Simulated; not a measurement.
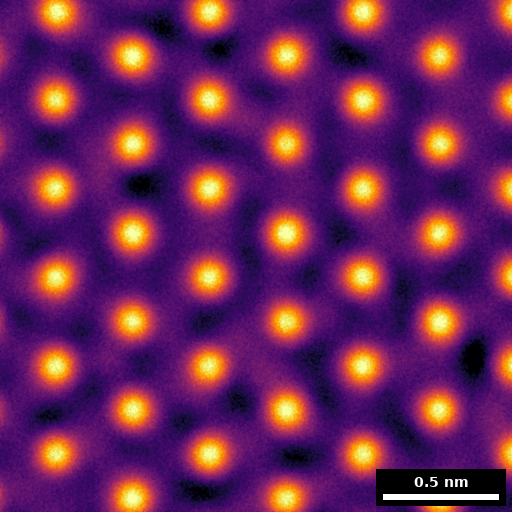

An image along [001] of one of the structures below (computed or model cells, partly hypothetical, each in its standard cell). Simulation: incoherent imaging, intensity Z^1.7 per atom, probe width 1.30 Å, thin sample. The probe carries 25 % of its weight in a tail 2.5 times as wide. The display is stretched by a gamma of 0.65; percentages refer to the linear signal. Shot noise and the speckle of an amorphous layer were added.

A. Sr
Space group P6/mmm (No. 191). a = 6.729 Å, b = 6.729 Å, c = 4.014 Å, α = 90.00°, β = 90.00°, γ = 120.00°
| atom | site | symmetry | x | y | z |
| --- | --- | --- | --- | --- | --- |
| Sr | 1a | 6/mmm | 0.0000 | 0.0000 | 0.0000 |
| Sr | 2d | -6m2 | 0.3333 | 0.6667 | 0.5000 |

B. Sr
Space group Fm-3m (No. 225). a = 5.806 Å, b = 5.806 Å, c = 5.806 Å, α = 90.00°, β = 90.00°, γ = 90.00°
| atom | site | symmetry | x | y | z |
| --- | --- | --- | --- | --- | --- |
| Sr | 4a | m-3m | 0.0000 | 0.0000 | 0.0000 |

C. Sr
Space group Im-3m (No. 229). a = 4.808 Å, b = 4.808 Å, c = 4.808 Å, α = 90.00°, β = 90.00°, γ = 90.00°
| atom | site | symmetry | x | y | z |
| --- | --- | --- | --- | --- | --- |
| Sr | 2a | m-3m | 0.0000 | 0.0000 | 0.0000 |

D. Sr
Space group P6_3/mmc (No. 194). a = 4.336 Å, b = 4.336 Å, c = 14.193 Å, α = 90.00°, β = 90.00°, γ = 120.00°
```csv
atom,site,symmetry,x,y,z
Sr,2a,-3m.,0.0000,0.0000,0.0000
Sr,2c,-6m2,0.3333,0.6667,0.2500
```

Which structure was imaged?

Answer. A, Sr. Along [001] the projected cells are A 3.88 × 3.88 Å, 120°; B 2.90 × 2.90 Å, 90°; C 3.40 × 3.40 Å, 90°; D 4.34 × 4.34 Å, 120°. The image repeats as A does.

Structure A: the geometry given to an electronic-structure calculation, possibly off equilibrium; the starting structure was generated, so it need not be a known form of this composition.

Run times: 4 timed runs behind this took 0.89 to 16 s of wall time each, on 2 to 4 threads of Arm Neoverse V1 (where recorded). Some hosts were shared, and the program was a development build.
